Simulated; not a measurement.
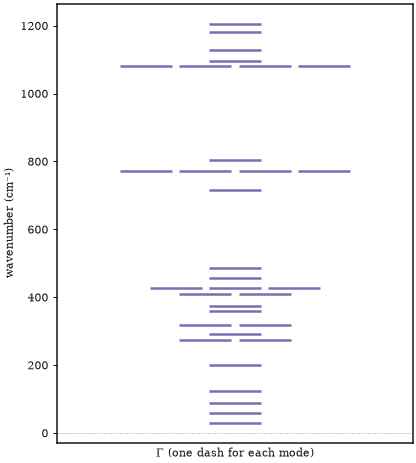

The plot gives the computed zone-centre optical phonon frequencies (the three acoustic modes are left out) for SiO₂, space group Ama2 (No. 40).

Structure:
```
Si O
1.0
     8.25281    0.00000    0.00000
     0.00000    4.38122    2.47873
     0.00000   -4.38122    2.47873
Si O
4 8
Direct
  0.93736 0.66900 0.33996
  0.43736 0.33996 0.66900
  0.56264 0.66900 0.33996
  0.06264 0.33996 0.66900
  0.00000 0.60372 0.60372
  0.54309 0.03208 0.46430
  0.25000 0.26079 0.57508
  0.45691 0.46430 0.03208
  0.75000 0.57508 0.26079
  0.04309 0.46430 0.03208
  0.50000 0.60372 0.60372
  0.95691 0.03208 0.46430
```

Method: harmonic phonon frequencies at the zone centre with atoms at rest in the given cell, without the long-range term of polar modes, the three translations left out, imaginary frequencies are negative; plane waves with PAW datasets, Γ-centred k mesh. Level: LDA, no spin polarisation.

wave cutoff 420 eV; k mesh 4×6×6; occupations fixed; pressure 0 GPa; phonon method linear response.

**Is the structure dynamically stable by these modes?**

No frequency is imaginary, so the structure is stable to these displacements (zone-boundary modes weren't tested here).

**What is the highest frequency?**

The highest mode lies at 1205.9 cm⁻¹ (without the field of polar modes).

The LDA phonon run behind this took 4.8 min on 4 threads of Intel Xeon Platinum 8259CL (Skylake/Cascade Lake), with a peak memory of 2.5 GiB. Command: `dft run input.yaml --threads 4 --pin off --max-ram 12288MiB --backend cpu --events-out ev --progress --plain --runs-dir out`. The host was shared with other jobs. The program was a development build.
